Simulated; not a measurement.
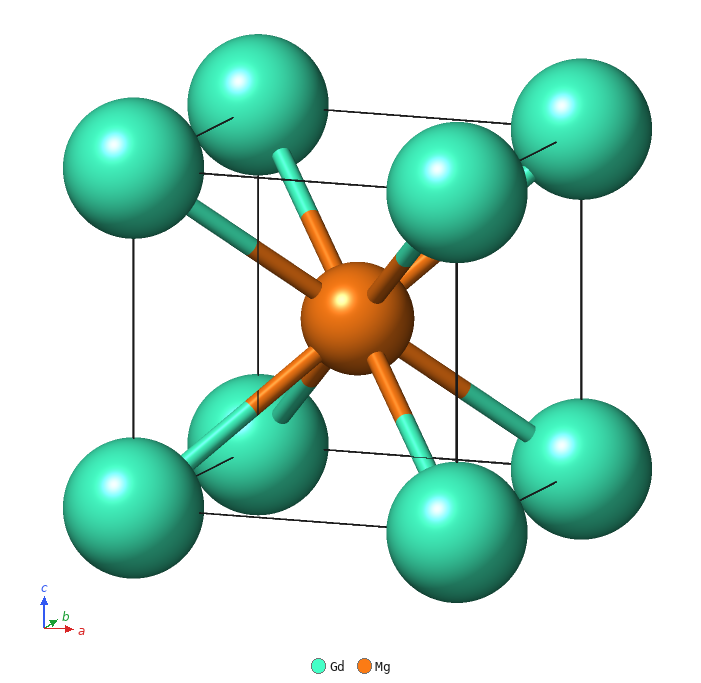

The figure gives a ball-and-stick picture of the atoms, viewed slightly off an axis. The lines enclose the conventional unit cell; boundary atoms appear with their images.

### Find the formula by counting the atoms in the cell.

GdMg. The cell holds 1 Gd, 1 Mg, counting shared atoms by their share.

### Lattice type?

Primitive cubic.

### To which structure type does it belong?

Caesium chloride (CsCl, B2) type.

### How do the bonded atoms link up through the crystal?

The bonds build a three-dimensional framework.

Provenance: a structure as deposited in the Crystallography Open Database. The cell was then strained or its atoms displaced on purpose. A calculation with the program used it as input.

At this level of theory the cell isn't at rest (compressed, at 11 GPa), so its distances can differ from those at equilibrium, the more so the softer the solid.

The run behind this (2 atoms in its input) took 7 s on one thread of Arm Neoverse V1, with a peak memory of 0.38 GiB. The host was shared with other jobs. The program was a development build.
